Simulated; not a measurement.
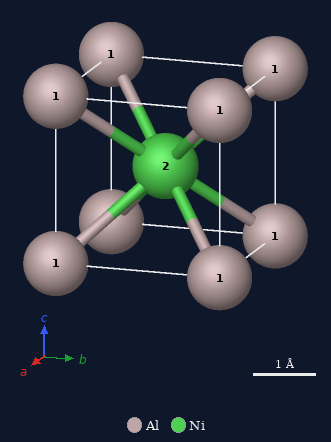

Figure 1. The starting structure (ball-and-stick view of the cell of the calculation, seen slightly off an axis; atoms are numbered from 1 in the order of the input). Near neighbours in the crystal (not all of them lie inside the picture): Al has 8 Ni at 2.45 Å; Ni has 8 Al at 2.45 Å.

# Geometry relaxation, with input and output: AlNi

AlNi (2 atoms in the cell), computed with DFT LDA, scalar-relativistic, plane waves, PAW, no spin polarisation.

The structure derives from an entry of the Crystallography Open Database. Figures and captions count atoms from 1; the log counts them from 0 in places.

### Input
```yaml
crystal:
  lattice:
    - [2.8318957004, 0.0, 0.0]
    - [0.0, 2.8318957004, 0.0]
    - [0.0, 0.0, 2.8318957004]
  atoms:
    - { symbol: Al, position: [0.0, 0.0, 0.0] }
    - { symbol: Ni, position: [0.5, 0.5, 0.5] }
basis:
  ecutwfc: 420
kpoints:
  mp_grid: { grid: [14, 14, 14] }
hamiltonian:
  xc: lda
scf:
  occupations: { method: gaussian, width: 0.1 }
output:
  forces: true
  stress: true
  eigenvalues: true
  write_density: true
  write_potential: true
  elf: true
  volumetric_format: npy
relax:
  adjacent_minimum: "off"
  f_tol: 0.005
  max_steps: 80
  cell: { stress_tol: 0.05 }
```

Run on 1 thread of Arm Neoverse V2, 24 GiB of memory available, shared host.

Launch command:
```bash
dft run input.yaml --threads 1 --pin off --max-ram 2560MiB --backend cpu --events-out ev --progress --plain --runs-dir out
```

### The program's output
```
Engine: dft, aarch64-unknown-linux-gnu
Pseudopotentials: kind: paw
Pseudopotential: Al, paw, valence charge 3, recommended cutoff 420 eV (normal), Al.paw
Pseudopotential: Ni, paw, valence charge 18, recommended cutoff 420 eV (normal), Ni.paw
Functional definition: SPW92
  exchange = slater_x
  correlation = pw_c
Crystal: 2 atoms, lattice volume = 22.711 Å³
Basis set: ecut = 420 eV, 461 PW (Γ)
Bands: 15, of which v1, the nominal top of the filled ones, is band 11 counted from 1 (10 counted from 0)
Symmetry: 48 space group operations
Space group: Pm-3m (ITA 221), of the structure as read, at distance tolerance 2.8e-5 Å
k-points: 120 of 2744
Non-local potential: Al, projectors of the file, l = 0: 2, l = 1: 2, l = 2: 1
Non-local potential: Ni, projectors of the file, l = 0: 3, l = 1: 2, l = 2: 3, l = 3: 1
PAW form: soft (Blöchl's): semilocal exchange-correlation on the pseudo side does not see the compensation charge
PAW frozen core: Al, regenerated for the run's functional, and the local potential with it (the file was generated under x = pbe(κ = 0.804, μ = 0.2195149727645171), c = pbe(β = 0.06672455060314922))
PAW frozen core: Ni, regenerated for the run's functional, and the local potential with it (the file was generated under x = pbe(κ = 0.804, μ = 0.2195149727645171), c = pbe(β = 0.06672455060314922))
PAW one-centre angular grid: Al, 110 points (default); XC on 64 Gauss nodes
PAW one-centre angular grid: Ni, 590 points (default); XC on 64 Gauss nodes
Initial density: superposition of atomic densities (neutral atoms: chi_scale 0, normalization atom), corrected by the library's trained network
Initial wavefunctions: pseudopotential atomic-orbital guess
Functional: x = slater, c = lda
SCF iter   1: F=—  HF=-6287.668544 eV  |F-HF|=—  |Δ(HF+E_count)|=         —  Δρ=1.58e-2  dr2=2.46e-2  ethr=1.77e-3  ⟨swp⟩=4.6  Hψ=8191  notcnv=0
preconditioner: auto → none  [metal: Δε(μ)=0.020 eV  Ē_g=10.021 eV  σ=0.100 eV  W_gap=0.11  n_scr=6 (ndim 8)  ℏωp=28.1 eV  f_vac=0.000  D(μ)=1.01/eV (n_scr^D=6)  sad-step TF]
SCF iter   2: F=—  HF=-6287.664359 eV  |F-HF|=—  |Δ(HF+E_count)|=   4.18e-3  Δρ=3.98e-3  dr2=1.32e-3  ethr=1.17e-4  ⟨swp⟩=3.0  Hψ=3790  notcnv=0  defer=34
SCF iter   3: F=—  HF=-6287.664172 eV  |F-HF|=—  |Δ(HF+E_count)|=   1.87e-4  Δρ=9.68e-4  dr2=9.34e-5  ethr=6.30e-6  ⟨swp⟩=1.0  Hψ=1769  notcnv=0  defer=36
SCF iter   4: F=—  HF=-6287.664166 eV  |F-HF|=—  |Δ(HF+E_count)|=   5.63e-6  Δρ=9.50e-5  dr2=1.48e-6  ethr=4.45e-7  ⟨swp⟩=1.1  Hψ=1767  notcnv=0  defer=36
iter 5 did not close the SCF: its close was put off for the readings that it lacked (scf_convergence_deferred on its scf_iter line)
SCF iter   5: F=-6287.664166 eV  HF=-6287.664166 eV  |F-HF|=7.69e-9  |Δ(HF+E_count)|=   2.98e-7  Δρ=8.60e-6  dr2=9.34e-9  ethr=7.04e-9  ⟨swp⟩=2.5  Hψ=2531  notcnv=0  defer=36
SCF iter   6: F=-6287.664166 eV  HF=-6287.664166 eV  |F-HF|=3.31e-10  |Δ(HF+E_count)|=  8.49e-10  Δρ=1.62e-6  dr2=3.51e-10  ethr=4.45e-11  ⟨swp⟩=6.3  Hψ=9919  notcnv=0
SCF 1 converged in 6 iterations: F = -6287.664166 eV  dr2 = 3.51e-10
  greatest PAW one-centre occupation: 1.002 electrons in one spin orbital (limit 2), on the Ni atom at site 1 (counted from 0), in its partial waves of l = 1
relax step   1: F+E_penalty+E_count = -6287.66416569 eV  Δ(F+E_penalty+E_count) = +0.000e0 eV  max|allowed force component| = 9.834e-29 eV/Å  Δτ_max = 0.0000 Å  P = +0.143 GPa  Ω = 22.711 Å³  (6 SCF iters, dr2 threshold 1.00e-7 eV, accepted)
Crystal: 2 atoms, lattice volume = 22.720 Å³
Initial density: handed on by an earlier stage of this run
Initial wavefunctions: those handed on with the density
iter 1 solved again at ethr=2.56e-9 eV; its pass at ethr=3.10e-3 eV (dr2=5.37e-7 eV) is discarded
SCF iter   1: F=—  HF=-6287.664166 eV  |F-HF|=—  |Δ(HF+E_count)|=         —  Δρ=6.41e-5  dr2=5.93e-7  ethr=2.56e-9  ⟨swp⟩=2.0  Hψ=10217  notcnv=0
preconditioner: auto → none  [metal: Δε(μ)=0.009 eV  Ē_g=10.063 eV  σ=0.100 eV  W_gap=0.05  n_scr=6 (ndim 8)  ℏωp=28.1 eV  f_vac=0.000  D(μ)=0.98/eV (n_scr^D=6)]
iter 2 did not close the SCF: its close was put off for the readings that it lacked (scf_convergence_deferred on its scf_iter line)
SCF iter   2: F=-6287.664166 eV  HF=-6287.664166 eV  |F-HF|=2.36e-8  |Δ(HF+E_count)|=   1.27e-7  Δρ=1.01e-5  dr2=1.79e-8  ethr=2.56e-9  ⟨swp⟩=1.4  Hψ=1978  notcnv=0
iter 3 did not close the SCF: its close was put off for the readings that it lacked (scf_convergence_deferred on its scf_iter line)
SCF iter   3: F=-6287.664166 eV  HF=-6287.664166 eV  |F-HF|=1.33e-9  |Δ(HF+E_count)|=   1.58e-8  Δρ=2.11e-6  dr2=7.02e-10  ethr=8.52e-11  ⟨swp⟩=2.3  Hψ=2510  notcnv=0
iter 4 did not close the SCF: its close was put off for the readings that it lacked (scf_convergence_deferred on its scf_iter line)
SCF iter   4: F=-6287.664166 eV  HF=-6287.664166 eV  |F-HF|=2.00e-11  |Δ(HF+E_count)|=   1.10e-9  Δρ=5.83e-7  dr2=4.45e-11  ethr=3.34e-12  ⟨swp⟩=2.3  Hψ=2568  notcnv=0
iter 5 did not close the SCF: its close was put off for the readings that it lacked (scf_convergence_deferred on its scf_iter line)
SCF iter   5: F=-6287.664166 eV  HF=-6287.664166 eV  |F-HF|=9.09e-13  |Δ(HF+E_count)|=  7.28e-12  Δρ=5.30e-8  dr2=3.08e-13  ethr=1.00e-12  ⟨swp⟩=1.0  Hψ=1800  notcnv=0
SCF iter   6: F=-6287.664166 eV  HF=-6287.664166 eV  |F-HF|=0.00e0  |Δ(HF+E_count)|=    0.00e0  Δρ=5.68e-9  dr2=3.69e-15  ethr=1.00e-12  ⟨swp⟩=3.5  Hψ=6602  notcnv=0
SCF 2 converged in 6 iterations: F = -6287.664166 eV  dr2 = 3.69e-15
relax step   2: F+E_penalty+E_count = -6287.66416609 eV  Δ(F+E_penalty+E_count) = -4.010e-7 eV  max|allowed force component| = 3.024e-30 eV/Å  Δτ_max = 0.0000 Å  P = +0.063 GPa  Ω = 22.720 Å³  energy of the carried Pulay correction = -5.833e-6 eV  (6 SCF iters, accepted)
Crystal: 2 atoms, lattice volume = 22.728 Å³
iter 1 solved again at ethr=1.66e-9 eV; its pass at ethr=3.10e-3 eV (dr2=3.48e-7 eV) is discarded
SCF iter   1: F=—  HF=-6287.664163 eV  |F-HF|=—  |Δ(HF+E_count)|=         —  Δρ=5.15e-5  dr2=3.83e-7  ethr=1.66e-9  ⟨swp⟩=2.0  Hψ=10210  notcnv=0
preconditioner: auto → none  [metal: Δε(μ)=0.009 eV  Ē_g=10.060 eV  σ=0.100 eV  W_gap=0.05  n_scr=6 (ndim 8)  ℏωp=28.1 eV  f_vac=0.000  D(μ)=0.98/eV (n_scr^D=6)]
SCF iter   2: F=—  HF=-6287.664163 eV  |F-HF|=—  |Δ(HF+E_count)|=   8.08e-8  Δρ=8.08e-6  dr2=1.14e-8  ethr=1.66e-9  ⟨swp⟩=1.4  Hψ=1987  notcnv=0
iter 3 did not close the SCF: its close was put off for the readings that it lacked (scf_convergence_deferred on its scf_iter line)
SCF iter   3: F=-6287.664163 eV  HF=-6287.664163 eV  |F-HF|=8.42e-10  |Δ(HF+E_count)|=   9.83e-9  Δρ=1.69e-6  dr2=4.52e-10  ethr=5.43e-11  ⟨swp⟩=2.2  Hψ=2500  notcnv=0
iter 4 did not close the SCF: its close was put off for the readings that it lacked (scf_convergence_deferred on its scf_iter line)
SCF iter   4: F=-6287.664163 eV  HF=-6287.664163 eV  |F-HF|=1.46e-11  |Δ(HF+E_count)|=  7.11e-10  Δρ=4.47e-7  dr2=2.64e-11  ethr=2.15e-12  ⟨swp⟩=2.3  Hψ=2556  notcnv=0
iter 5 did not close the SCF: its close was put off for the readings that it lacked (scf_convergence_deferred on its scf_iter line)
SCF iter   5: F=-6287.664163 eV  HF=-6287.664163 eV  |F-HF|=0.00e0  |Δ(HF+E_count)|=  5.46e-12  Δρ=4.36e-8  dr2=2.03e-13  ethr=1.00e-12  ⟨swp⟩=1.0  Hψ=1800  notcnv=0
SCF iter   6: F=-6287.664163 eV  HF=-6287.664163 eV  |F-HF|=0.00e0  |Δ(HF+E_count)|=  1.82e-12  Δρ=4.56e-9  dr2=2.32e-15  ethr=1.00e-12  ⟨swp⟩=3.4  Hψ=6569  notcnv=0
SCF 3 converged in 6 iterations: F = -6287.664163 eV  dr2 = 2.32e-15
relax step   3: F+E_penalty+E_count = -6287.66416300 eV  Δ(F+E_penalty+E_count) = +3.087e-6 eV  max|allowed force component| = 3.155e-30 eV/Å  Δτ_max = 0.0000 Å  P = -0.000 GPa  Ω = 22.728 Å³  energy of the carried Pulay correction = -1.042e-5 eV  (6 SCF iters, accepted)
Initial wavefunctions: pseudopotential atomic-orbital guess (no wavefunctions were taken with the density)
iter 1 solved again at ethr=7.19e-9 eV; its pass at ethr=3.10e-3 eV (dr2=1.51e-6 eV) is discarded
SCF iter   1: F=—  HF=-6287.664166 eV  |F-HF|=—  |Δ(HF+E_count)|=         —  Δρ=4.61e-7  dr2=7.76e-12  ethr=7.19e-9  ⟨swp⟩=3.0  Hψ=13839  notcnv=0
eigensolver tolerance schedule: the retry pair's looser diagonalisation over-reported the residual by 194408.42 of it (diagonalisation noise at 0.82 of the residual, at the tolerance the schedule requests for it); recorded, not acted on — ethr = c·dr2/N_el stays at c = 1.0e-1
SCF iter   2: F=—  HF=-6287.664166 eV  |F-HF|=—  |Δ(HF+E_count)|=  6.04e-10  Δρ=5.29e-7  dr2=2.42e-11  ethr=1.00e-12  ⟨swp⟩=2.4  Hψ=3126  notcnv=0
iter 3 did not close the SCF: its close was put off for the readings that it lacked (scf_convergence_deferred on its scf_iter line)
SCF iter   3: F=-6287.664166 eV  HF=-6287.664166 eV  |F-HF|=3.64e-12  |Δ(HF+E_count)|=  1.82e-12  Δρ=1.48e-7  dr2=3.10e-12  ethr=1.00e-12  ⟨swp⟩=1.0  Hψ=1800  notcnv=0
iter 4 did not close the SCF: its close was put off for the readings that it lacked (scf_convergence_deferred on its scf_iter line)
SCF iter   4: F=-6287.664166 eV  HF=-6287.664166 eV  |F-HF|=0.00e0  |Δ(HF+E_count)|=  1.82e-12  Δρ=4.73e-8  dr2=3.35e-13  ethr=1.00e-12  ⟨swp⟩=1.0  Hψ=1800  notcnv=0
iter 5 did not close the SCF: its close was put off for the readings that it lacked (scf_convergence_deferred on its scf_iter line)
SCF iter   5: F=-6287.664166 eV  HF=-6287.664166 eV  |F-HF|=0.00e0  |Δ(HF+E_count)|=    0.00e0  Δρ=2.13e-8  dr2=7.12e-14  ethr=1.00e-12  ⟨swp⟩=1.0  Hψ=1800  notcnv=0
iter 6 did not close the SCF: its close was put off for the readings that it lacked (scf_convergence_deferred on its scf_iter line)
SCF iter   6: F=-6287.664166 eV  HF=-6287.664166 eV  |F-HF|=1.82e-12  |Δ(HF+E_count)|=  9.09e-13  Δρ=2.35e-9  dr2=6.17e-16  ethr=1.00e-12  ⟨swp⟩=1.0  Hψ=1800  notcnv=0
SCF iter   7: F=-6287.664166 eV  HF=-6287.664166 eV  |F-HF|=0.00e0  |Δ(HF+E_count)|=  9.09e-13  Δρ=5.66e-10  dr2=4.32e-17  ethr=1.00e-12  ⟨swp⟩=2.1  Hψ=5267  notcnv=0
SCF 4 converged in 7 iterations: F = -6287.664166 eV  dr2 = 4.32e-17
relax step   4: F+E_penalty+E_count = -6287.66416649 eV  Δ(F+E_penalty+E_count) = -3.488e-6 eV  max|allowed force component| = 2.301e-30 eV/Å  Δτ_max = 0.0000 Å  P = +0.001 GPa  Ω = 22.728 Å³  stress off target by 1.00e-3 GPa  SCF on the basis re-selected at this cell (its energy is not comparable with the rows above)  (7 SCF iters)
```

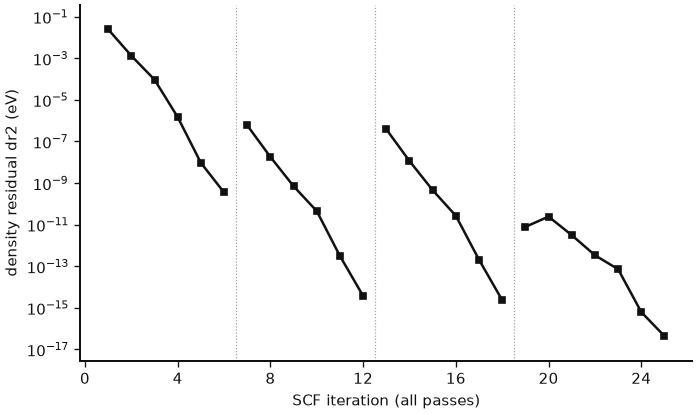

Figure 2. Convergence of the self-consistent field: density residual dr2 against the SCF iteration. The dotted lines part the SCF passes of the relaxation: geometry steps, rejected trials and re-solves on a re-selected basis. The passes take 6, 6, 6 and 7 iterations.

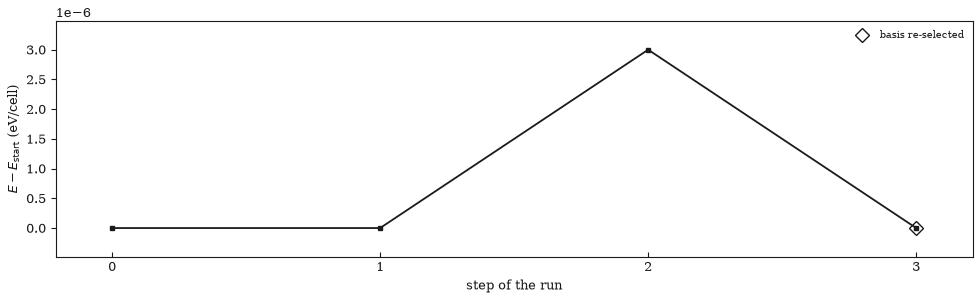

Figure 3. Progress of the relaxation, step by step (the first geometry is step 0 here and step 1 in the log). The energy rises by next to nothing (0.0 meV per cell of the calculation) in 2 geometry steps. All forces vanish by symmetry, so only the cell relaxes. Pressure: 0.14 GPa at the start and 0.00 GPa at the end. No atom moves by more than 0.005 Å relative to the cell. A last SCF at the same geometry on a re-selected plane-wave basis shifts the energy by next to nothing (0.0 meV per cell of the calculation).

```
basis re-selected at this cell: Δ(F+E_penalty+E_count) = -3.488e-6 eV, ΔP = +0.001 GPa vs the last step (what re-selecting the basis moved, of the pressure what is left beyond the Pulay correction that the steps carried, after the strain that the cell walked since its last selection, with what the two solves' SCF thresholds leave and, on support functions, any second-order correction that the steps lacked; it is no measure of the basis error at this ecutwfc). This SCF's stress stands 1.00e-3 GPa from its target on what of the cell is left free (relax.cell.stress_tol is 5.00e-2 GPa) and its largest allowed force component is 2.30e-30 eV/Å (relax.f_tol is 5.00e-3 eV/Å): within both
SCF converged after 7 iterations
Free energy (F): -6287.664166 eV
Harris-Foulkes:  -6287.664166 eV  (|F-HF|=0.00e0)
Internal energy: -6287.659247 eV  (E = F + TS)
E sigma→0 (E₀):  -6287.661707 eV
Entropy (-TS):   -0.004920 eV (-2.460 meV/atom)
Fermi energy:    14.507679 eV
--- Per-component energies (eV) ---
  E_band       = -323.993693
  E_kinetic    = 313.904617
  E_local      = -4379.430313  (includes V_loc(G=0)·N_el)
  E_nonlocal   = 651.282160
  E_hartree    = 1883.783850
  E_xc         = -126.594113
  E_vxc        = -142.255351  (∫ρ·V_xc dr)
  E_paw        = -2009.453485  (= ΣΔE_a)
  E_vpaw       = -535.062924  (= ΣTr[D̂ρ^β])
  E_aug_tail   = 0.000417  (compensation charges beyond the density's cutoff)
  E_ewald      = -2621.642216
  E_core_change = 0.489837  (= ΣΔE_core)
  E_smearing   = -0.004920  (= −TS)
  E_closure    = -0.000000  (closes the sum)
  Σ components = -6287.664166   (vs F -6287.664166, Δ=0.00e0)
--- Forces (eV/Å), atoms counted from 1 ---
  atom   1  Al    -0.00000000    -0.00000000    -0.00000000
  atom   2  Ni     0.00000000     0.00000000     0.00000000
  max |Σ_I F_I| component: 4.08e-30 eV/Å
--- Stress (GPa, compression-positive) ---
        0.001003       0.000000       0.000000
        0.000000       0.001003       0.000000
        0.000000       0.000000       0.001003
  P = ⅓ Tr σ = 0.0010 GPa (0.010 kbar)
--- Band table (eV; the first three rows and the last of 120) ---
  k-point 0: bands = ["-88.0761", "-48.9077", "-48.9077", "-48.9077", "3.0438", "11.0318", "11.0318", "12.8731", "12.8731", "12.8731", "20.2026", "20.2026", "20.2026", "22.8737", "22.8737"]
  k-point 1: bands = ["-88.0760", "-48.9092", "-48.9076", "-48.9076", "3.1412", "11.0268", "11.0556", "12.8290", "12.8290", "12.8779", "19.2091", "20.3309", "20.3309", "22.8744", "23.7733"]
  k-point 2: bands = ["-88.0757", "-48.9132", "-48.9073", "-48.9073", "3.4319", "10.9874", "11.1228", "12.7100", "12.7100", "12.8915", "17.5799", "20.7032", "20.7032", "22.8765", "25.0817"]
  k-point 119: bands = ["-88.0703", "-48.9316", "-48.9316", "-48.9316", "10.1688", "10.1688", "10.1688", "13.4770", "13.4770", "16.4833", "16.4833", "16.4833", "18.5709", "19.2610", "19.2610"]
--- Relaxed structure (3 steps of the walk, 3 accepted, 1 SCFs on fresh bases) ---
  F+E_penalty+E_count = -6287.66416649 eV   max|allowed force component| = 2.301e-30 eV/Å   (the final SCF, on the basis selected at the relaxed cell)
  cell:  # Å, volume = 22.7281 Å³
    - [2.8326165064319313, 8.024708101613482e-36, -2.0061770254033706e-36]
    - [4.012354050806741e-36, 2.8326165064319313, 0.0]
    - [2.0061770254033706e-36, 0.0, 2.8326165064319313]
  atoms:
    - { symbol: Al, position: [-7.084219327015565e-37, 1.062632899103879e-36, 3.542109663662415e-37] }
    - { symbol: Ni, position: [0.5, 0.5, 0.5] }
```

### Trajectory as extended XYZ (Å, eV, eV/Å), 4 frames, from step=1 to step=4
```
2
Lattice="2.8319 0.0000 0.0000 0.0000 2.8319 0.0000 0.0000 0.0000 2.8319" Properties=species:S:1:pos:R:3:forces:R:3 step=1 energy=-6287.66417 pressure_GPa=0.14
Al    0.0000    0.0000    0.0000    0.0000   0.0000   0.0000
Ni    1.4159    1.4159    1.4159    0.0000   0.0000   0.0000
2
Lattice="2.8323 0.0000 0.0000 0.0000 2.8323 0.0000 0.0000 0.0000 2.8323" Properties=species:S:1:pos:R:3:forces:R:3 step=2 energy=-6287.66417 pressure_GPa=0.06
Al    0.0000    0.0000    0.0000    0.0000   0.0000   0.0000
Ni    1.4162    1.4162    1.4162    0.0000   0.0000   0.0000
2
Lattice="2.8326 0.0000 0.0000 0.0000 2.8326 0.0000 0.0000 0.0000 2.8326" Properties=species:S:1:pos:R:3:forces:R:3 step=3 energy=-6287.66416 pressure_GPa=-0.00
Al    0.0000    0.0000    0.0000    0.0000   0.0000   0.0000
Ni    1.4163    1.4163    1.4163    0.0000   0.0000   0.0000
2
Lattice="2.8326 0.0000 0.0000 0.0000 2.8326 0.0000 0.0000 0.0000 2.8326" Properties=species:S:1:pos:R:3:forces:R:3 step=4 energy=-6287.66417 pressure_GPa=0.00
Al    0.0000    0.0000    0.0000    0.0000   0.0000   0.0000
Ni    1.4163    1.4163    1.4163    0.0000   0.0000   0.0000
```

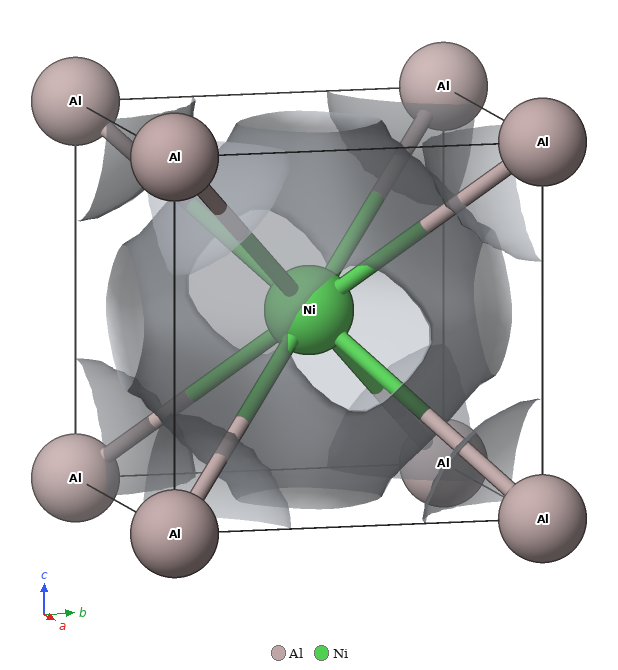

Figure 4. Isosurface of the electron localisation function at 0.4 (grey), seen slightly off an axis. Only the valence region is drawn (cores and ρ < 0.01 e/Å³ removed). Sticks mark near contacts. The outline is the cell set on symmetry axes. Profiles from the grid: Al–Ni (2.45 Å): the ELF is about 0.40 at the midpoint (nearly free electrons, as in a simple metal). The plotted fields are those of the smooth pseudo-waves, so they aren't physical inside the PAW spheres.

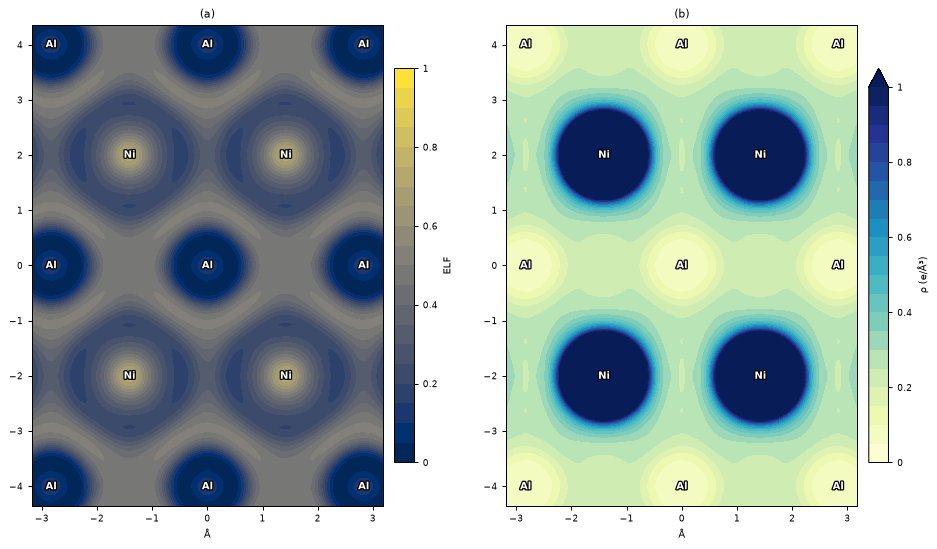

Figure 5. (a) ELF; (b) valence electron density on the (110) plane of the conventional cell. The section cuts through Al and Ni sites. Al–Ni (2.45 Å): the density is about 0.32 e/Å³ at the midpoint; the ELF is about 0.40 at the midpoint, which marks metallic bonding. Away from the nuclei the density in this plane falls to 0.23 e/Å³ at its lowest. The strong features right at Ni lie inside the PAW spheres (semicore, d or f shells) and say nothing about bonding.

### Key numbers

- outcome: converged
- space group (tolerance 0.01 Å): Pm-3m (221)
- electrons treated: 21
- free energy: −6287.6642 eV
- Fermi energy: 14.508 eV
- gap on the k-point mesh: none (metallic)
- pressure: 0.00 GPa
- final volume: 22.73 Å³
- largest force (length of the vector) at the end: under 0.001 eV/Å
- final cell: a = 2.833 Å, b = 2.833 Å, c = 2.833 Å, α = 90.00°, β = 90.00°, γ = 90.00°
- wall time: 8.8 s
- peak memory: 0.33 GiB

The run has no spin polarisation, so a magnetic state may lie lower.
